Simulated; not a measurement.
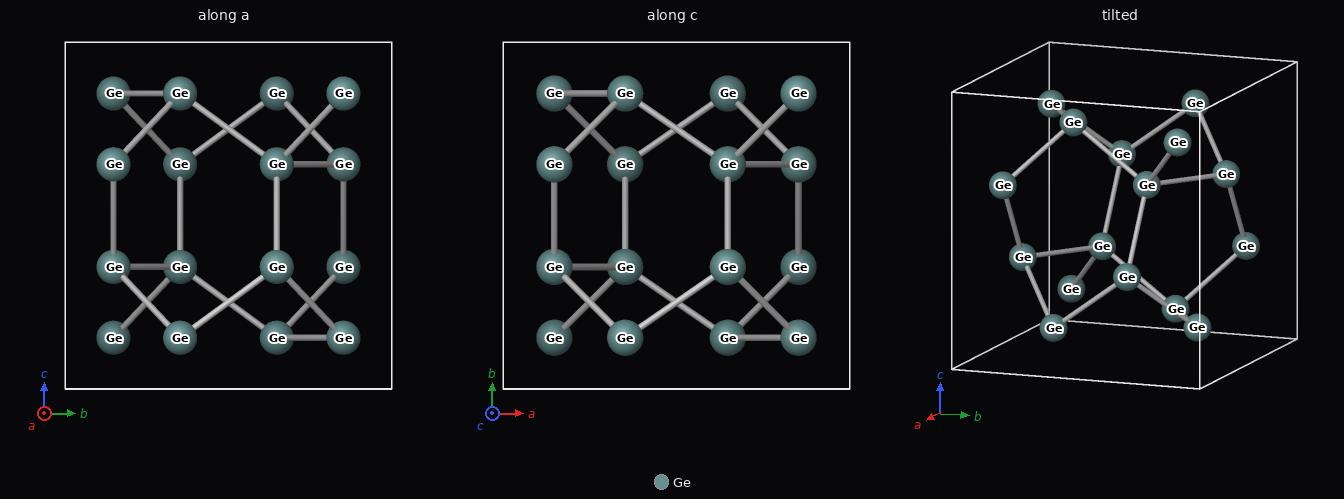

Structure drawing (ball-and-stick), viewed along the a axis, along the c axis and slightly off an axis. Thin lines show the conventional unit cell, with boundary atoms drawn in all their periodic places.

Unit-cell dimensions: a = 6.73 Å, b = 6.73 Å, c = 7.15 Å, α = 90.00°, β = 90.00°, γ = 90.00°.

Bonding distances used: Ge–Ge up to 2.71 Å (cut-off distances).

**Determine the atoms per cell.**

16 (germanium), counting shared atoms by their share.

**To which lattice type does it belong?**

Body-centred orthorhombic.

**Space group?**

Ibca (No. 73), with Ge on 16f.

**What does the coordination shell of Ge look like?**

Four Ge in a distorted tetrahedral arrangement at about 2.4 to 2.5 Å.

**In how many dimensions do the bonds extend?**

The bonds build a three-dimensional framework.

The model was built from a structure listed in the Materials Project. The cell was then strained or its atoms displaced on purpose. It went into a calculation with the program.

Timing: the PBEsol single point behind this (8 atoms in its input) took 8.8 s (wall time) on 2 threads of AMD EPYC 9R45 (Zen 5), with a peak memory of 1 GiB. The host was shared with other jobs. The program was a development build.
